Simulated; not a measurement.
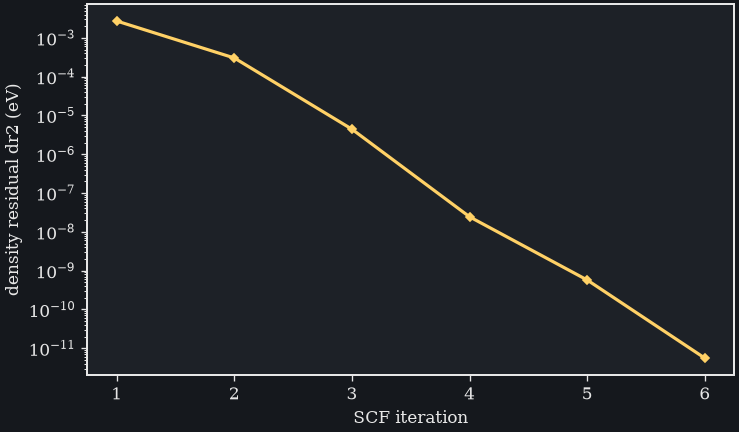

The plot shows the SCF iterations of a calculation: density residual dr2. The starting density is a sum of atomic densities corrected by a trained network.

C (6 atoms in the cell), run with an electronic-structure code.

```
crystal:
  lattice:
    - [1.4021419499, 0.0, -3.36549438]
    - [-2.1347530607, -3.6975337778, 0.0110473885]
    - [-2.1347530607, 3.6975337778, 0.0110473885]
  atoms:
    - { symbol: C, position: [0.9997761105, 0.4999253896, 0.8332587229] }
    - { symbol: C, position: [0.9997761105, 0.8332587229, 0.4999253896] }
    - { symbol: C, position: [0.9997761105, 0.1665920562, 0.1665920562] }
    - { symbol: C, position: [0.0002238895, 0.1667412771, 0.5000746104] }
    - { symbol: C, position: [0.0002238895, 0.5000746104, 0.1667412771] }
    - { symbol: C, position: [0.0002238895, 0.8334079438, 0.8334079438] }
basis:
  ecutwfc: 420
  ecutrho_ratio: 2
kpoints:
  mp_grid: { grid: [12, 8, 8] }
hamiltonian:
  xc: pbe
  dispersion: d3bj
scf:
  occupations: { method: gaussian, width: 0.01 }
  max_iter: 100
output:
  forces: true
  eigenvalues: true
  stress: true
```

Launched with:
```bash
dft run input.yaml --threads 1 --pin off --max-ram 2560MiB --backend cpu --events-out ev --progress --plain --runs-dir out
```

> Was self-consistency reached?

The run converged; it took 6 iterations. The residual falls at every step. The program put off closing at iteration 5, as it still lacked some of its checks.

> Is anything amiss with this input?

The input holds an odd setting (a density cutoff under four times that of the waves). The SCF closed; whether the result suffers isn't judged here.

Timing: the run behind this (6 atoms in its input) needed 8.5 s on one thread of Intel Xeon 6975P-C (Granite Rapids), with a peak memory of 0.49 GiB. The host was shared, and the program was a development build.
